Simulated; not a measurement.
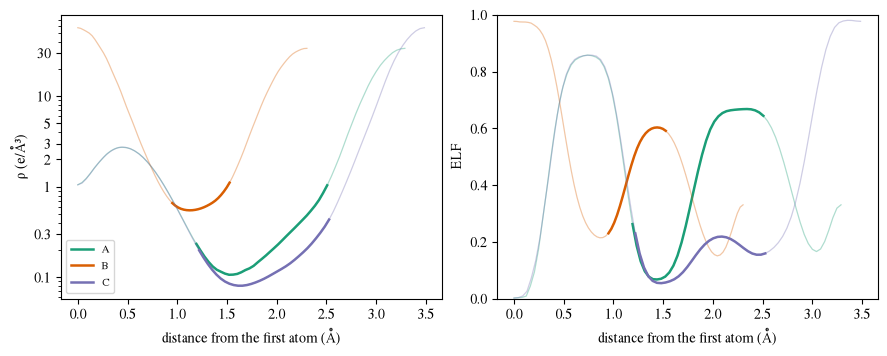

*SrCo₂As₂. Valence pseudo-density and ELF along straight lines between neighbouring atoms. Thin, pale parts lie inside the atomic spheres.*

Space group I4/mmm; a structure from a database of computed crystals, not necessarily the ambient phase; not relaxed (largest force 0.6 eV/Å); computed without spin polarisation.

Computed with DFT PBE, scalar-relativistic, plane waves, PAW.

In a PAW calculation such maps are meaningful between the atoms, not at the nuclei.

Q: Which curve belongs to which contact (Co–As, Sr–As and Sr–Co)? The first atom named is at distance zero.

A: Curve A: Sr–As (3.29 Å): the density is about 0.11 e/Å³ at the midpoint; the ELF is about 0.15 at the midpoint; no localised pair shows between them. Curve B: Co–As (2.30 Å): ρ at the midpoint is about 0.55 e/Å³; the ELF is about 0.45 at the midpoint. Curve C: Sr–Co (3.49 Å): ρ at the midpoint is about 0.08 e/Å³; the ELF is about 0.10 at the midpoint; no localised pair shows between them.

A run of the PBE single point behind this (5 atoms in its input) took 63 s of wall time on one thread of Arm Neoverse V1, with a peak memory of 0.72 GiB. The host was shared, and the program was a development build.
